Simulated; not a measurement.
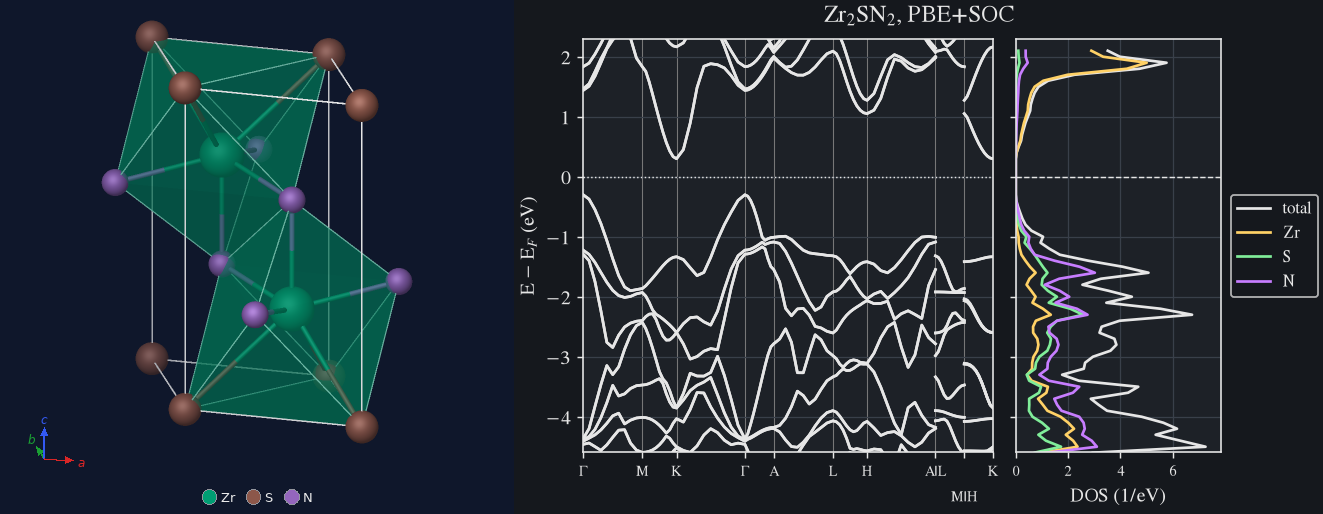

Band structure and density of states, beside the structure. Energies are counted from the Fermi level. The partial curves are projected on Löwdin-orthogonalised atomic shells.

System: Zr₂SN₂, space group P-3m1 (No. 164), 5 atoms in the cell.

Space group P-3m1 (No. 164). a = 3.627 Å, b = 3.627 Å, c = 6.451 Å, α = 90.00°, β = 90.00°, γ = 120.00°
| atom | site | symmetry | x | y | z |
| --- | --- | --- | --- | --- | --- |
| Zr | 2d | 3m. | 0.6667 | 0.3333 | 0.2961 |
| S | 1a | -3m. | 0.0000 | 0.0000 | 0.0000 |
| N | 2d | 3m. | 0.6667 | 0.3333 | 0.6348 |

Method: DFT PBE, spin-orbit coupling, plane waves, PAW, 12×12×6 k mesh, 420 eV cutoff.

Question: Is there a gap? Give its size, its kind and where the band edges lie.

Answer: A semiconductor. The gap along this path is 0.60 eV and indirect, from the valence-band top at Γ to the conduction-band bottom at K; the smallest direct gap is 1.63 eV, at K.

Question: What are the direct gaps at A, K and L?

Answer: The direct gaps are 2.99 eV at A, 1.63 eV at K and 3.41 eV at L.

Question: What is the character of the states on either side of the gap?

Answer: By projected weight, the top eV of the valence band is N (50 %) and S (40 %); the bottom eV of the conduction band is Zr (85 %).

Timing: the PBE single point with spin-orbit coupling behind this (5 atoms in its input) took 1.9 min of wall time on one thread (processor not recorded). The program was a development build.
